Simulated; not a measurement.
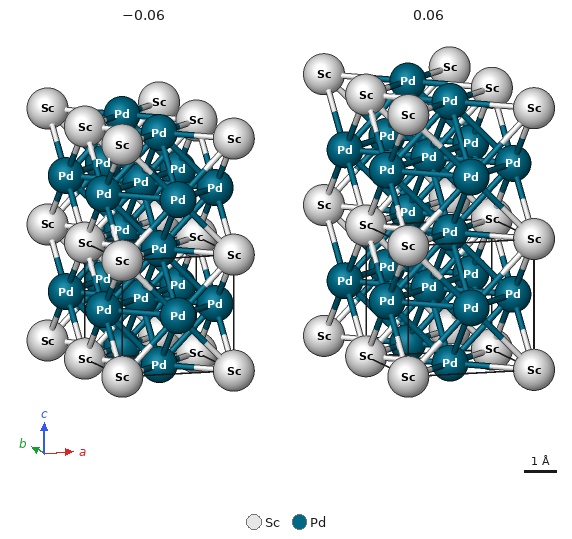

A crystal of ScPd₃ (set up in Pm-3m), under equal strain along all axes (cell held, atoms fixed by symmetry), with energies (extrapolated to zero smearing) counted from the relaxed crystal, which is the row at zero. The picture shows the first and the last member. Style: ball-and-stick. Shown: the cell of the calculation, repeated 1 × 2 × 2 with one cell outlined, slightly off an axis.

Computed with an electronic-structure code: DFT PBEsol, scalar-relativistic, plane waves, PAW. Set-up: plane-wave cutoff 420 eV; k-point mesh 14 × 14 × 14; occupations gaussian; smearing width 0.1 eV; no spin polarisation.

```
strain  energy (meV/atom)  a (Å)
 −0.06             329.69  3.706
 −0.04             134.36  3.785
 −0.02              30.59  3.864
   0.0               0.00  3.943
  0.02                  ?      ?
  0.04             100.35  4.101
  0.06             208.68  4.179
```

> Fill in the missing row.

A parabola through three neighbouring rows (0.0, 0.04, 0.06) gives, with Lagrange weights, (0.3333)(0.00) + (1.0000)(100.35) + (−0.3333)(208.68) = 30.80 meV/atom. The calculation gives 27.39 meV/atom (a = 4.022 Å). The estimate is 3.41 meV/atom too high. From the first member to the last: Pd–Sc 2.621 → 2.955 Å, Pd–Pd 2.621 → 2.955 Å.

The whole series:

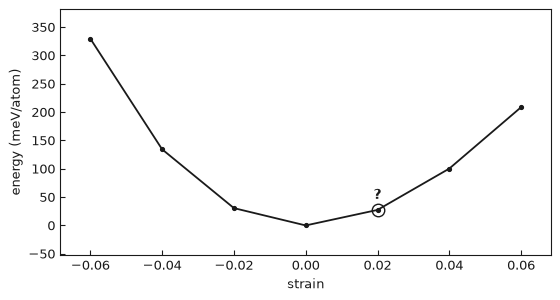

Each member starts from this one structure; whether another phase lies lower wasn't checked.

Time and hardware: 7 of the runs behind this (PBEsol single point; inputs of 4 atoms) took 6.3 to 8 s of wall time each (median 7.4 s), on one thread of Intel Xeon Platinum 8488C (Sapphire Rapids). Launch command: `dft run input.yaml --threads 1 --pin off --max-ram 2560MiB --backend cpu --events-out ev --progress --plain --runs-dir out`. The hosts were shared with other jobs. The program was a development build.
